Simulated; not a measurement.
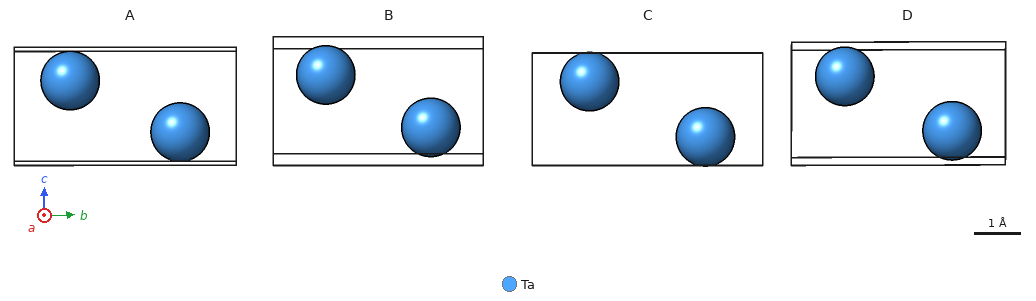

4 geometries from one relaxation of a crystal of Ta (set up in P-1), in shuffled order. A ball-and-stick model of the cell of the calculation, reduced to other axes, seen along the a axis. Lengths and directions refer to the drawn axes.

Case: all atoms moved at random, sigma 0.25 Å for each component; relaxed back.

These are results of DFT PBEsol, scalar-relativistic, plane waves, PAW, not measurements. Set-up: plane-wave cutoff 420 eV; k-point mesh 12 × 12 × 8; occupations gaussian; smearing width 0.15 eV; no spin polarisation; cell and atoms relaxed; force threshold 0.01 eV/Å; at most 80 steps.

**Order the frames from highest to lowest energy.**

C, A, D, B. They are steps 0, 1, 2, 8, at +182 meV per atom, +67.6 meV per atom, +17.2 meV per atom relative to the last. After 6 accepted moves (8 points after the start) the energy has fallen by 182 meV per atom. The largest force component goes from 0.53 to under 0.0001 eV/Å. The pressure goes from −0.77 to 0.00 GPa. The SCF was repeated twice at an unchanged geometry on a basis and grid sized afresh for the cell, which shifted the energy by 1.0 meV per atom at most. The largest moves relative to the cell, 0.11 Å, are those of Ta atoms. The volume changes by −2.7 %, with a = c 2.867 → 2.839 Å (−1.0 %), b 5.091 → 4.641 Å (−8.9 %), β 120.0° → 109.4°. Some distances before and after: Ta–Ta 3.709 → 3.280 Å, Ta–Ta 2.867 → 3.279 Å, Ta–Ta 3.426 → 3.280 Å, Ta–Ta 2.984 → 2.841 Å. Within 0.06 Å the space group is P2_1/m at the start and Im-3m at the end; at a tighter tolerance it can be lower.

Cost: a run of the PBEsol cell relaxation behind this (2 atoms in its input) took 3.1 min on one thread of Arm Neoverse V1, with a peak memory of 0.58 GiB. Launch command: `dft run input.yaml --threads 1 --pin off --max-ram 2560MiB --backend cpu --events-out ev --progress --plain --runs-dir out`. The host was shared, so the time is rough. The program was a development build.
